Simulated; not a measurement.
System: AlGa₃N₄, space group P-43m (No. 215).

Structure:
```xyz
16
Lattice="0.0000 -4.4676 0.0000 0.0000 0.0000 -4.4676 8.9353 0.0000 0.0000" Properties=species:S:1:pos:R:3 pbc="T T T"
Al    7.2711   -4.4676   -4.4676
Al    2.8034   -4.4676   -4.4676
Ga    0.5696   -2.2338   -4.4676
Ga    5.0373   -2.2338   -4.4676
Ga    0.5696   -4.4676   -2.2338
Ga    5.0373   -4.4676   -2.2338
Ga    7.2711   -2.2338   -2.2338
Ga    2.8034   -2.2338   -2.2338
N     1.7090   -1.0944   -3.3732
N     6.1766   -1.0944   -3.3732
N     1.7090   -3.3732   -1.0944
N     6.1766   -3.3732   -1.0944
N     8.3655   -1.0944   -1.0944
N     3.8979   -1.0944   -1.0944
N     8.3655   -3.3732   -3.3732
N     3.8979   -3.3732   -3.3732
```

Calculation: rigid slide of a crystal across a plane by tilting cell vector c, one fault a cell, unrelaxed, by plane-wave density functional theory with PAW datasets, free energies less that of the undisturbed cell; scalar-relativistic. Level: PBEsol, no spin polarisation.

- wave cutoff: 420 eV
- k mesh: 6×6×3
- occupations: Gaussian
- smearing width: 0.05 eV
- k shift: (0, 0, 0) (mesh steps)
- start: relaxed
- height of the cut: 0 (fraction of cell vector c)
- slip vector: (1, 1) (multiples of cell vectors a and b)

The points at slip 0.5833, 0.6667, 0.75, 0.8333 and 0.9167 follow from computed ones by symmetry.

Describe the result: the fault energy, shear traction and gap on the k mesh against slip. The slip takes the values 0.0000, 0.0833, 0.1667, 0.2500, 0.3333, 0.4167, 0.5000, 0.5833, 0.6667, 0.7500, 0.8333, 0.9167.

The highest fault energy among the points, a lower bound to the barrier to rigid slip along this vector, is 4860 mJ/m² at slip 0.25; at slip 0.5 the energy lies below that of the undisturbed crystal (−4 mJ/m²), which is therefore not the lowest state along this slip. The shear traction goes from 0.00 GPa at slip 0.0000 to −33.70 GPa at 0.9167, not monotonically, with a low of −49.03 GPa at 0.3333 and a high of 49.03 GPa at 0.6667. The gap on the k mesh is zero at slip 0.2500 and 0.7500 and open elsewhere, at most 2.290 eV at 0.0000. The spacing at cut is 1.14 Å.

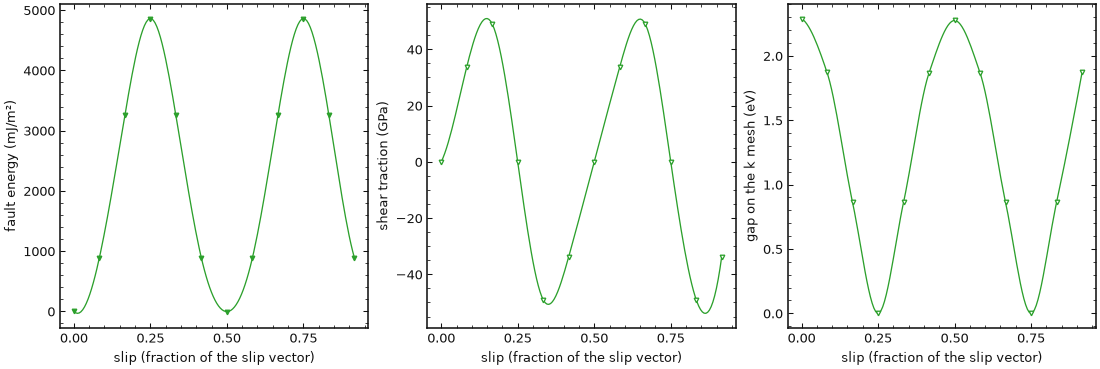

Caveats: gap closes along the scan on a mesh chosen for the insulator; odd k mesh can miss points on the zone edge.

Time and hardware: 7 of the runs behind this (PBEsol single point; inputs of 16 atoms) took 14 to 37 s of wall time each (median 23 s), on 2 threads of Arm Neoverse V1. Launch command: `dft run input.yaml --threads 2 --pin off --max-ram 5120MiB --backend cpu --events-out ev --progress --plain --runs-dir out`. The hosts were shared, and the program was a development build.
